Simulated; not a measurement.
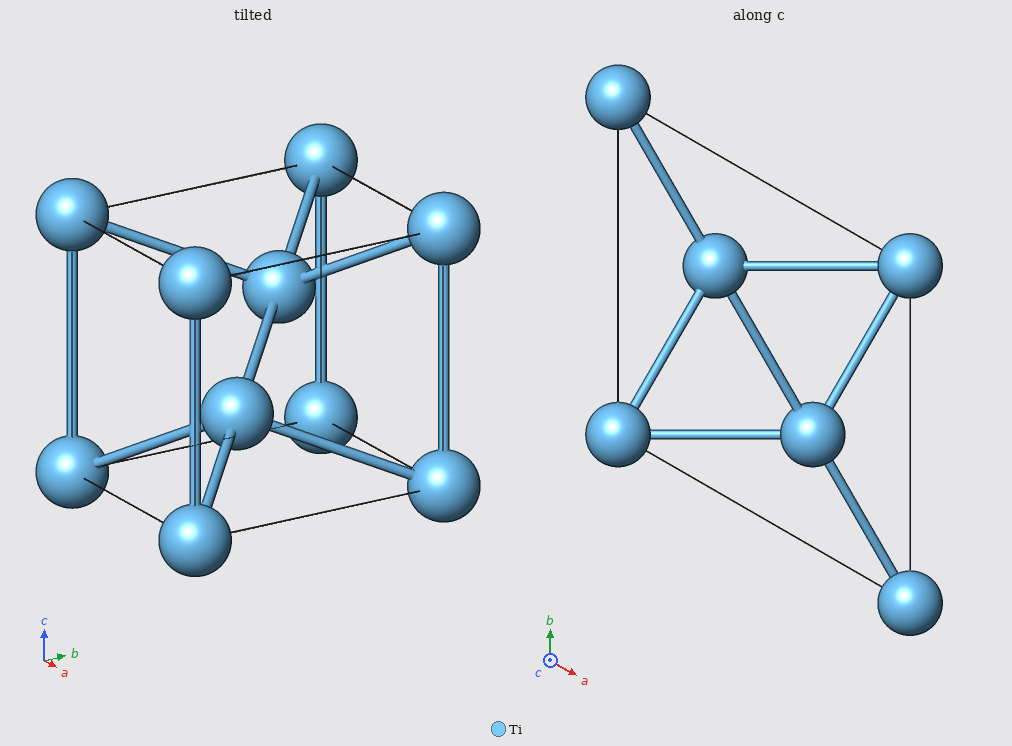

A ball-and-stick rendering, viewed slightly off an axis and along the c axis. The parallelepiped is the conventional unit cell.

Edges and angles: a = 4.27 Å, b = 4.27 Å, c = 2.96 Å, α = 90.00°, β = 90.00°, γ = 120.00°.

Sticks join Ti–Ti up to 2.98 Å (cut-off distances).

### How many atoms belong to the cell?

3 (titanium), counting shared atoms by their share.

### Identify the Bravais lattice.

Rhombohedral (trigonal R) lattice; the crystal system is trigonal.

### Name the space group.

R-3m (No. 166), with Ti on 3a.

Starting structure: a measured structure from the Crystallography Open Database. The cell was then strained or its atoms displaced on purpose. It was the input of a calculation with the program.

At this level of theory the cell isn't at rest (compressed, at 7 GPa), so its distances can differ from those at equilibrium, the more so the softer the solid.

Timing: the PBEsol single point behind this took 4.7 s of wall time on one thread (processor not recorded). The program was a development build.
